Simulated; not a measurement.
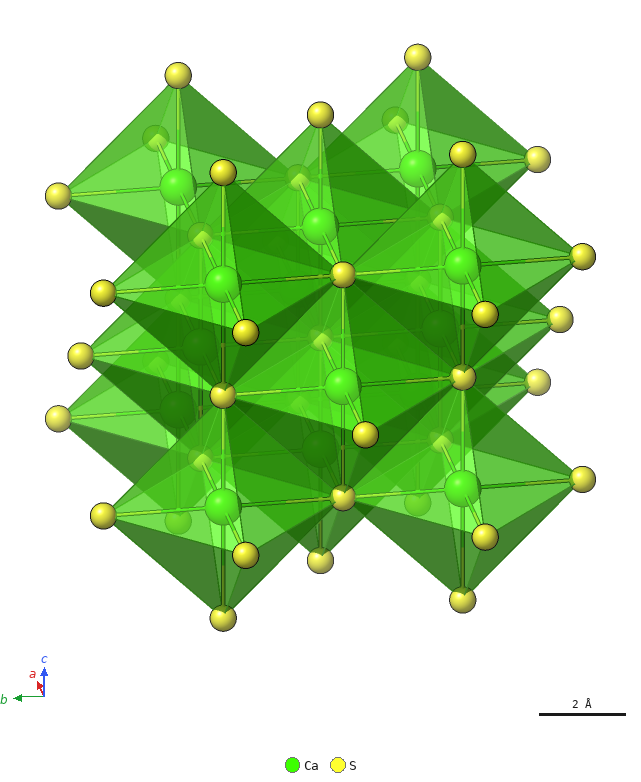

Fig. 1: The input geometry (polyhedral view of the cell 4 times as large as that of the calculation, set on its symmetry axes, seen at an oblique angle; polyhedra are completed across the faces of the cell).

# CaS: geometry relaxation

CaS (Fm-3m, 2 atoms in the cell), computed with DFT PBE, scalar-relativistic, plane waves, PAW, no spin polarisation.

The structure derives from an entry of the Crystallography Open Database.

## What the program printed
```
Engine: dft, aarch64-unknown-linux-gnu
Pseudopotentials: kind: paw
Pseudopotential: Ca, paw, valence charge 10, recommended cutoff 420 eV (normal), Ca.paw
Pseudopotential: S, paw, valence charge 6, recommended cutoff 420 eV (normal), S.paw
Functional definition: PBE
  parameter kappa = 0.804
  parameter beta = 0.06672455060314922
  exchange = pbe_x(kappa = kappa, mu = beta*pi^2/3)
  correlation = pbe_c(beta = beta)
Crystal: 2 atoms, lattice volume = 45.958 Å³
Basis set: ecut = 420 eV, 893 PW (Γ), exchange–correlation on 54×54×54 points (8 copies of the dense FFT grid, shifted against one another)
Bands: 12, of which v1, the nominal top of the filled ones, is band 8 counted from 1 (7 counted from 0)
Symmetry: 48 space group operations
Space group: Fm-3m (ITA 225), of the structure as read, at distance tolerance 3.6e-5 Å
k-points: 29 of 512
Non-local potential: Ca, projectors of the file, l = 0: 3, l = 1: 2, l = 2: 2
Non-local potential: S, projectors of the file, l = 0: 2, l = 1: 2, l = 2: 2
PAW form: soft (Blöchl's): semilocal exchange-correlation on the pseudo side does not see the compensation charge
PAW one-centre angular grid: Ca, 110 points (default); XC on 64 Gauss nodes
PAW one-centre angular grid: S, 110 points (default); XC on 64 Gauss nodes
Initial density: superposition of atomic densities (neutral atoms: chi_scale 0, normalization atom), corrected by the library's trained network
Initial wavefunctions: pseudopotential atomic-orbital guess
Functional: x = pbe(κ = 0.804, μ = 0.2195149727645171), c = pbe(β = 0.06672455060314922)
SCF iter   1: F=—  HF=-2723.260657 eV  |F-HF|=—  |Δ(HF+E_count)|=         —  Δρ=3.79e-4  dr2=4.14e-5  ethr=1.77e-3  ⟨swp⟩=7.5  Hψ=2491  notcnv=0
preconditioner: auto → none  [insulator: Δε(μ)=2.346 eV  Ē_g=16.327 eV  σ=0.020 eV  W_gap=1.00  n_scr=14 (ndim 8)  ℏωp=20.5 eV  f_vac=0.000  D(μ)=0.00/eV (n_scr^D=0)  ε∞_Penn≈2.6]
SCF iter   2: F=—  HF=-2723.260533 eV  |F-HF|=—  |Δ(HF+E_count)|=   1.25e-4  Δρ=3.47e-4  dr2=9.35e-5  ethr=2.59e-7  ⟨swp⟩=3.0  Hψ=935  notcnv=0
SCF iter   3: F=—  HF=-2723.260519 eV  |F-HF|=—  |Δ(HF+E_count)|=   1.35e-5  Δρ=1.18e-4  dr2=5.72e-6  ethr=2.59e-7  ⟨swp⟩=2.2  Hψ=489  notcnv=0
SCF iter   4: F=—  HF=-2723.260534 eV  |F-HF|=—  |Δ(HF+E_count)|=   1.52e-5  Δρ=4.03e-5  dr2=6.28e-7  ethr=3.58e-8  ⟨swp⟩=2.0  Hψ=548  notcnv=0
SCF iter   5: F=—  HF=-2723.260535 eV  |F-HF|=—  |Δ(HF+E_count)|=   1.27e-6  Δρ=1.78e-5  dr2=2.24e-7  ethr=3.92e-9  ⟨swp⟩=3.0  Hψ=581  notcnv=0
SCF iter   6: F=-2723.260535 eV  HF=-2723.260535 eV  |F-HF|=3.25e-8  |Δ(HF+E_count)|=   1.57e-8  Δρ=7.24e-6  dr2=4.02e-8  ethr=6.25e-10  ⟨swp⟩=8.3  Hψ=1794  notcnv=0
SCF 1 converged in 6 iterations: F = -2723.260535 eV  dr2 = 4.02e-8
  greatest PAW one-centre occupation: 0.995 electrons in one spin orbital (limit 2), on the Ca atom at site 0 (counted from 0), in its partial waves of l = 0
relax step   1: F+E_penalty+E_count = -2723.26053543 eV  Δ(F+E_penalty+E_count) = +0.000e0 eV  max|allowed force component| = 3.977e-30 eV/Å  Δτ_max = 0.0000 Å  P = +0.795 GPa  Ω = 45.958 Å³  (6 SCF iters, dr2 threshold 1.00e-7 eV, accepted)
Crystal: 2 atoms, lattice volume = 46.926 Å³
Basis set: ecut = 420 eV, 941 PW (Γ), exchange–correlation on 54×54×54 points (8 copies of the dense FFT grid, shifted against one another)
Initial density: handed on by an earlier stage of this run
Initial wavefunctions: those handed on with the density
iter 1 solved again at ethr=2.94e-6 eV; its pass at ethr=3.10e-3 eV (dr2=4.71e-4 eV) is discarded
SCF iter   1: F=—  HF=-2723.261697 eV  |F-HF|=—  |Δ(HF+E_count)|=         —  Δρ=6.87e-4  dr2=4.64e-4  ethr=2.94e-6  ⟨swp⟩=2.0  Hψ=2633  notcnv=0
preconditioner: auto → none  [insulator: Δε(μ)=2.417 eV  Ē_g=9.215 eV  σ=0.020 eV  W_gap=1.00  n_scr=14 (ndim 8)  ℏωp=15.3 eV  f_vac=0.000  D(μ)=0.00/eV (n_scr^D=0)  ε∞_Penn≈3.8]
SCF iter   2: F=—  HF=-2723.261566 eV  |F-HF|=—  |Δ(HF+E_count)|=   1.31e-4  Δρ=3.73e-4  dr2=7.49e-5  ethr=2.90e-6  ⟨swp⟩=2.0  Hψ=658  notcnv=0
SCF iter   3: F=—  HF=-2723.261603 eV  |F-HF|=—  |Δ(HF+E_count)|=   3.65e-5  Δρ=1.46e-4  dr2=1.06e-5  ethr=4.68e-7  ⟨swp⟩=2.0  Hψ=454  notcnv=0
SCF iter   4: F=—  HF=-2723.261606 eV  |F-HF|=—  |Δ(HF+E_count)|=   3.58e-6  Δρ=2.73e-5  dr2=3.39e-7  ethr=6.65e-8  ⟨swp⟩=2.2  Hψ=472  notcnv=0
SCF iter   5: F=-2723.261607 eV  HF=-2723.261607 eV  |F-HF|=1.37e-8  |Δ(HF+E_count)|=   3.57e-7  Δρ=7.88e-6  dr2=1.44e-8  ethr=1.25e-9  ⟨swp⟩=9.0  Hψ=2408  notcnv=0
SCF 2 converged in 5 iterations: F = -2723.261607 eV  dr2 = 1.44e-8
relax step   2: F+E_penalty+E_count = -2723.26160676 eV  Δ(F+E_penalty+E_count) = -1.071e-3 eV  max|allowed force component| = 1.223e-29 eV/Å  Δτ_max = 0.0000 Å  P = -0.409 GPa  Ω = 46.926 Å³  energy of the carried Pulay correction = -3.205e-5 eV  (5 SCF iters, dr2 threshold 2.00e-7 eV, accepted)
Crystal: 2 atoms, lattice volume = 46.593 Å³
iter 1 solved again at ethr=3.61e-7 eV; its pass at ethr=3.10e-3 eV (dr2=5.77e-5 eV) is discarded
SCF iter   1: F=—  HF=-2723.262034 eV  |F-HF|=—  |Δ(HF+E_count)|=         —  Δρ=2.34e-4  dr2=5.31e-5  ethr=3.61e-7  ⟨swp⟩=2.0  Hψ=2631  notcnv=0
preconditioner: auto → none  [insulator: Δε(μ)=2.375 eV  Ē_g=9.215 eV  σ=0.020 eV  W_gap=1.00  n_scr=14 (ndim 8)  ℏωp=15.4 eV  f_vac=0.000  D(μ)=0.00/eV (n_scr^D=0)  ε∞_Penn≈3.8]
SCF iter   2: F=—  HF=-2723.262054 eV  |F-HF|=—  |Δ(HF+E_count)|=   2.08e-5  Δρ=1.26e-4  dr2=8.36e-6  ethr=3.32e-7  ⟨swp⟩=2.0  Hψ=546  notcnv=0
SCF iter   3: F=—  HF=-2723.262054 eV  |F-HF|=—  |Δ(HF+E_count)|=   3.21e-7  Δρ=4.89e-5  dr2=1.17e-6  ethr=5.22e-8  ⟨swp⟩=2.0  Hψ=454  notcnv=0
SCF iter   4: F=-2723.262054 eV  HF=-2723.262054 eV  |F-HF|=2.81e-8  |Δ(HF+E_count)|=   3.16e-7  Δρ=9.45e-6  dr2=3.85e-8  ethr=1.25e-9  ⟨swp⟩=9.4  Hψ=2510  notcnv=0
SCF 3 converged in 4 iterations: F = -2723.262054 eV  dr2 = 3.85e-8
relax step   3: F+E_penalty+E_count = -2723.26205441 eV  Δ(F+E_penalty+E_count) = -4.476e-4 eV  max|allowed force component| = 2.252e-30 eV/Å  Δτ_max = 0.0000 Å  P = -0.008 GPa  Ω = 46.593 Å³  energy of the carried Pulay correction = -2.109e-5 eV  (4 SCF iters, dr2 threshold 2.00e-7 eV, accepted)
Initial wavefunctions: pseudopotential atomic-orbital guess (no wavefunctions were taken with the density)
iter 1 solved again at ethr=8.77e-7 eV; its pass at ethr=3.10e-3 eV (dr2=1.40e-4 eV) is discarded
SCF iter   1: F=—  HF=-2723.262040 eV  |F-HF|=—  |Δ(HF+E_count)|=         —  Δρ=1.39e-5  dr2=7.24e-8  ethr=8.77e-7  ⟨swp⟩=2.6  Hψ=3352  notcnv=0
eigensolver tolerance schedule: the retry pair's looser diagonalisation over-reported the residual by 1939.17 of it (diagonalisation noise at 1.22 of the residual, at the tolerance the schedule requests for it); recorded, not acted on — ethr = c·dr2/N_el stays at c = 1.0e-1
preconditioner: auto → none  [insulator: Δε(μ)=2.382 eV  Ē_g=9.222 eV  σ=0.020 eV  W_gap=1.00  n_scr=14 (ndim 8)  ℏωp=15.4 eV  f_vac=0.000  D(μ)=0.00/eV (n_scr^D=0)  ε∞_Penn≈3.8]
SCF iter   2: F=—  HF=-2723.262075 eV  |F-HF|=—  |Δ(HF+E_count)|=   3.56e-5  Δρ=8.39e-6  dr2=2.76e-8  ethr=4.52e-10  ⟨swp⟩=2.8  Hψ=618  notcnv=0
SCF iter   3: F=—  HF=-2723.262075 eV  |F-HF|=—  |Δ(HF+E_count)|=   2.65e-8  Δρ=4.12e-6  dr2=4.24e-9  ethr=1.72e-10  ⟨swp⟩=2.0  Hψ=441  notcnv=0
SCF iter   4: F=—  HF=-2723.262075 eV  |F-HF|=—  |Δ(HF+E_count)|=   2.56e-8  Δρ=1.18e-6  dr2=1.10e-9  ethr=2.65e-11  ⟨swp⟩=2.0  Hψ=577  notcnv=0
SCF iter   5: F=—  HF=-2723.262075 eV  |F-HF|=—  |Δ(HF+E_count)|=  1.42e-10  Δρ=3.46e-7  dr2=7.78e-11  ethr=6.84e-12  ⟨swp⟩=2.0  Hψ=445  notcnv=0
SCF iter   6: F=-2723.262075 eV  HF=-2723.262075 eV  |F-HF|=1.82e-12  |Δ(HF+E_count)|=  1.73e-11  Δρ=9.53e-8  dr2=4.44e-12  ethr=1.00e-12  ⟨swp⟩=5.8  Hψ=1306  notcnv=0
SCF 4 converged in 6 iterations: F = -2723.262075 eV  dr2 = 4.44e-12
relax step   4: F+E_penalty+E_count = -2723.26207520 eV  Δ(F+E_penalty+E_count) = -2.079e-5 eV  max|allowed force component| = 2.071e-30 eV/Å  Δτ_max = 0.0000 Å  P = -0.008 GPa  Ω = 46.593 Å³  stress off target by 8.42e-3 GPa  SCF on the basis re-selected at this cell (its energy is not comparable with the rows above)  (6 SCF iters)
```

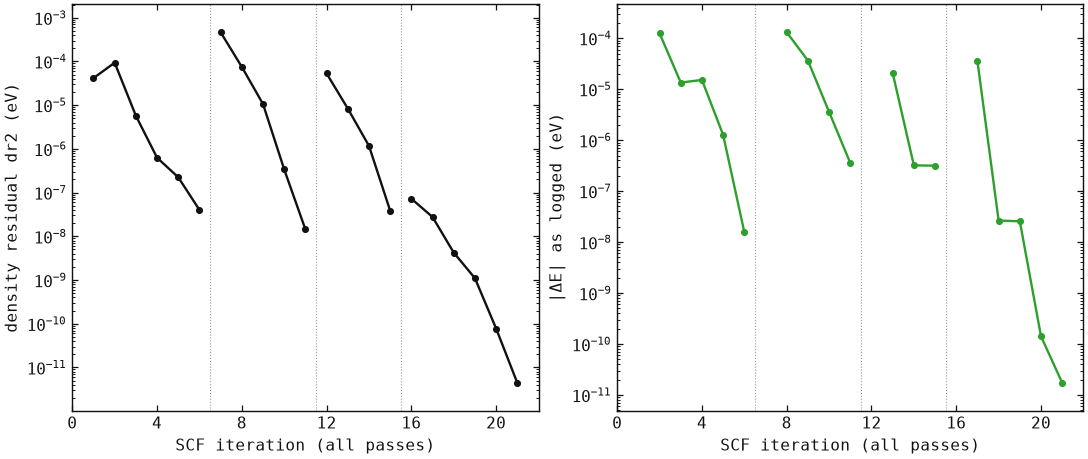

Fig. 2: Convergence of the self-consistent field: density residual dr2 and size of the energy change against the SCF iteration. The dotted lines part the SCF passes of the relaxation: geometry steps, rejected trials and re-solves on a re-selected basis. The passes take 6, 5, 4 and 6 iterations.

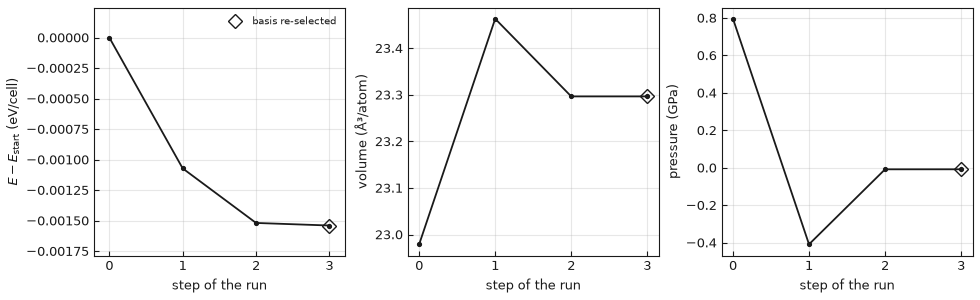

Fig. 3: Progress of the relaxation, step by step (the first geometry is step 0 here and step 1 in the log). Over 2 geometry steps the energy falls by 1.5 meV per cell of the calculation. All forces vanish by symmetry, so only the cell relaxes. Pressure: 0.80 GPa at the start and −0.01 GPa at the end. No atom moves by more than 0.005 Å relative to the cell. Cell: a = b = c 5.686 → 5.712 Å (+0.5 %). Volume +1.4 %. Among the contacts that change: Ca1–S2 2.843 → 2.856 Å. The space group stays Fm-3m (No. 225). A last SCF at the same geometry on a re-selected plane-wave basis shifts the energy by next to nothing (0.0 meV per cell of the calculation). (Atoms are counted from 1 in the order of the input.)

```
basis re-selected at this cell: Δ(F+E_penalty+E_count) = -2.079e-5 eV, ΔP = +0.000 GPa vs the last step (what re-selecting the basis moved, of the pressure what is left beyond the Pulay correction that the steps carried, after the strain that the cell walked since its last selection, with what the two solves' SCF thresholds leave and, on support functions, any second-order correction that the steps lacked; it is no measure of the basis error at this ecutwfc). This SCF's stress stands 8.42e-3 GPa from its target on what of the cell is left free (relax.cell.stress_tol is 5.00e-2 GPa) and its largest allowed force component is 2.07e-30 eV/Å (relax.f_tol is 5.00e-3 eV/Å): within both
SCF converged after 6 iterations
Free energy (F): -2723.262075 eV
Harris-Foulkes:  -2723.262075 eV  (|F-HF|=1.82e-12)
Internal energy: -2723.262075 eV  (E = F + TS)
E sigma→0 (E₀):  -2723.262075 eV
Fermi energy:    7.067470 eV
--- Per-component energies (eV) ---
  E_band       = -136.213009
  E_kinetic    = 386.286658
  E_local      = -827.653568  (includes V_loc(G=0)·N_el)
  E_nonlocal   = 91.643741
  E_hartree    = 271.837524
  E_xc         = -235.947062
  E_vxc        = -260.719928  (∫ρ·V_xc dr)
  E_paw        = -1458.653536  (= ΣΔE_a)
  E_vpaw       = -69.444948  (= ΣTr[D̂ρ^β])
  E_aug_tail   = -0.000004  (compensation charges beyond the density's cutoff)
  E_ewald      = -950.775829
  E_smearing   = -0.000000  (= −TS)
  E_closure    = -0.000000  (closes the sum)
  Σ components = -2723.262075   (vs F -2723.262075, Δ=0.00e0)
--- Forces (eV/Å), atoms counted from 1 ---
  atom   1  Ca    -0.00000000     0.00000000    -0.00000000
  atom   2  S      0.00000000     0.00000000     0.00000000
  max |Σ_I F_I| component: 2.70e-30 eV/Å
--- Stress (GPa, compression-positive) ---
       -0.008425      -0.000000       0.000000
       -0.000000      -0.008425      -0.000000
        0.000000      -0.000000      -0.008425
  P = ⅓ Tr σ = -0.0084 GPa (-0.084 kbar)
--- Band table (eV; the first three rows and the last of 29) ---
  k-point 0: bands = ["-33.3663", "-14.3438", "-14.3438", "-14.3438", "-5.4139", "5.8765", "5.8765", "5.8765", "9.9748", "10.0413", "10.0413", "10.0413"]
  k-point 1: bands = ["-33.3648", "-14.3678", "-14.3457", "-14.3457", "-5.3092", "5.2236", "5.6568", "5.6568", "10.0270", "10.2661", "10.2661", "10.7492"]
  k-point 2: bands = ["-33.3609", "-14.4247", "-14.3501", "-14.3501", "-5.0435", "4.0735", "5.2228", "5.2228", "10.1522", "10.8365", "10.8365", "12.0190"]
  k-point 28: bands = ["-33.3521", "-14.4257", "-14.4257", "-14.3998", "-4.6898", "4.1143", "4.1143", "4.3495", "10.6905", "10.6905", "11.8400", "12.2579"]
--- Relaxed structure (3 steps of the walk, 3 accepted, 1 SCFs on fresh bases) ---
  F+E_penalty+E_count = -2723.26207520 eV   max|allowed force component| = 2.071e-30 eV/Å   (the final SCF, on the basis selected at the relaxed cell)
  cell:  # Å, volume = 46.5928 Å³
    - [7.133520846053826e-34, 2.856032032187489, 2.856032032187489]
    - [2.856032032187489, -5.859677837829927e-34, 2.856032032187489]
    - [2.856032032187489, 2.856032032187489, -7.897826650988163e-34]
  atoms:
    - { symbol: Ca, position: [-2.0287579838151034e-36, 2.3815854592487634e-36, 2.7344129347036017e-36] }
    - { symbol: S, position: [0.5, 0.5, 0.5] }
```

## Trajectory as extended XYZ (Å, eV, eV/Å), 4 frames, from step=1 to step=4
```
2
Lattice="0.0000 2.8430 2.8430 2.8430 0.0000 2.8430 2.8430 2.8430 0.0000" Properties=species:S:1:pos:R:3:forces:R:3 step=1 energy=-2723.26053 pressure_GPa=0.80
Ca    0.0000    0.0000    0.0000    0.0000   0.0000   0.0000
S     2.8430    2.8430    2.8430    0.0000   0.0000   0.0000
2
Lattice="0.0000 2.8628 2.8628 2.8628 0.0000 2.8628 2.8628 2.8628 0.0000" Properties=species:S:1:pos:R:3:forces:R:3 step=2 energy=-2723.26161 pressure_GPa=-0.41
Ca    0.0000    0.0000    0.0000    0.0000   0.0000   0.0000
S     2.8628    2.8628    2.8628    0.0000   0.0000   0.0000
2
Lattice="0.0000 2.8560 2.8560 2.8560 0.0000 2.8560 2.8560 2.8560 0.0000" Properties=species:S:1:pos:R:3:forces:R:3 step=3 energy=-2723.26205 pressure_GPa=-0.01
Ca    0.0000    0.0000    0.0000    0.0000   0.0000   0.0000
S     2.8560    2.8560    2.8560    0.0000   0.0000   0.0000
2
Lattice="0.0000 2.8560 2.8560 2.8560 0.0000 2.8560 2.8560 2.8560 0.0000" Properties=species:S:1:pos:R:3:forces:R:3 step=4 energy=-2723.26208 pressure_GPa=-0.01
Ca    0.0000    0.0000    0.0000    0.0000   0.0000   0.0000
S     2.8560    2.8560    2.8560    0.0000   0.0000   0.0000
```

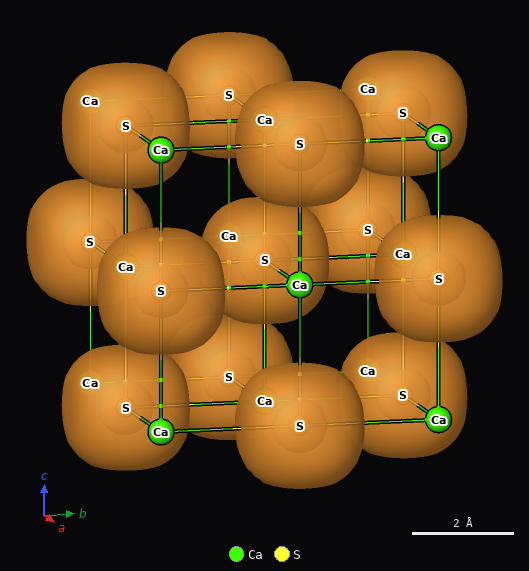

Fig. 4: Isosurface of the ELF at 0.7 (orange), seen slightly off an axis. Only the valence region is drawn (cores and ρ < 0.01 e/Å³ removed). Sticks mark near contacts. The outline is the cell set on symmetry axes. Values along some short contacts: In a PAW calculation such maps are meaningful between the atoms, not at the nuclei.

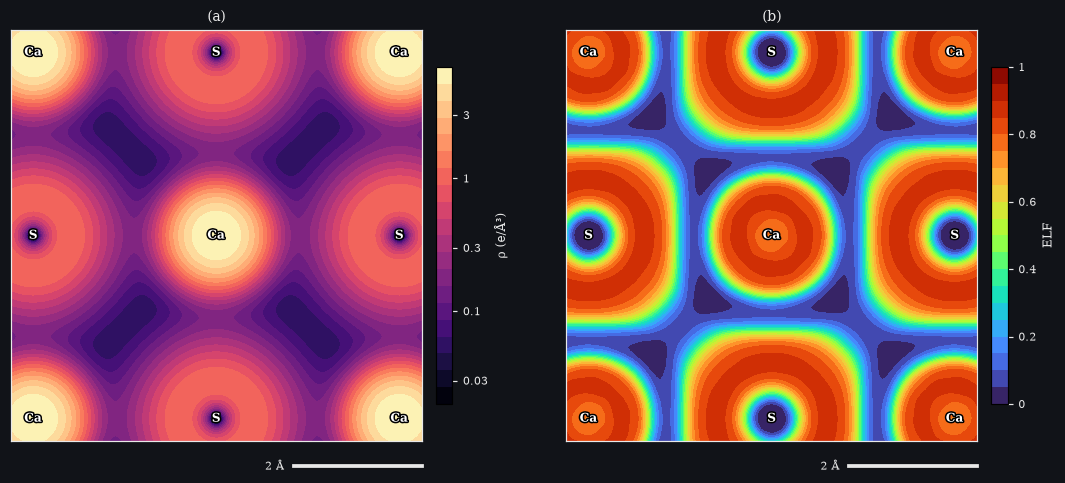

Fig. 5: (a) valence electron density; (b) electron localisation function on the (010) plane of the conventional cell. The plane passes through Ca and S nuclei. Ca–S (2.86 Å): ρ at the midpoint is about 0.19 e/Å³, with its minimum of 0.17 e/Å³ about 1.3 Å from Ca; the ELF is about 0.30 at the midpoint, which marks ionic bonding with no shared pair. Away from the nuclei the density in this plane falls to 0.05 e/Å³ at its lowest. The strong features right at Ca lie inside the PAW spheres (semicore, d or f shells) and say nothing about bonding.

This output came from the following input.

## Input
```yaml
crystal:
  lattice:
    - [0.0, 2.843, 2.843]
    - [2.843, 0.0, 2.843]
    - [2.843, 2.843, 0.0]
  atoms:
    - { symbol: Ca, position: [0.0, 0.0, 0.0] }
    - { symbol: S, position: [0.5, 0.5, 0.5] }
basis:
  ecutwfc: 420
kpoints:
  mp_grid: { grid: [8, 8, 8] }
hamiltonian:
  xc: pbe
scf:
  occupations: { method: gaussian, width: 0.02 }
output:
  forces: true
  stress: true
  eigenvalues: true
  write_density: true
  write_potential: true
  elf: true
  volumetric_format: npy
relax:
  adjacent_minimum: "off"
  f_tol: 0.005
  max_steps: 80
  cell: { stress_tol: 0.05 }
```

Launched with:
```bash
dft run input.yaml --threads 1 --pin off --max-ram 2560MiB --backend cpu --events-out ev --progress --plain --runs-dir out
```

## Results in brief

- outcome: converged
- space group (tolerance 0.01 Å): Fm-3m (225)
- electrons treated: 16
- free energy: −2723.2621 eV
- Fermi energy: 7.067 eV
- gap on the k-point mesh: 2.38 eV
- pressure: −0.01 GPa
- final volume: 46.59 Å³
- largest force (length of the vector) at the end: under 0.001 eV/Å
- final cell: a = 4.039 Å, b = 4.039 Å, c = 4.039 Å, α = 60.00°, β = 60.00°, γ = 60.00°
- hardware: 1 thread of Arm Neoverse V1, 24 GiB of memory available, shared host
- wall time: 4.9 s
- peak memory: 0.3 GiB
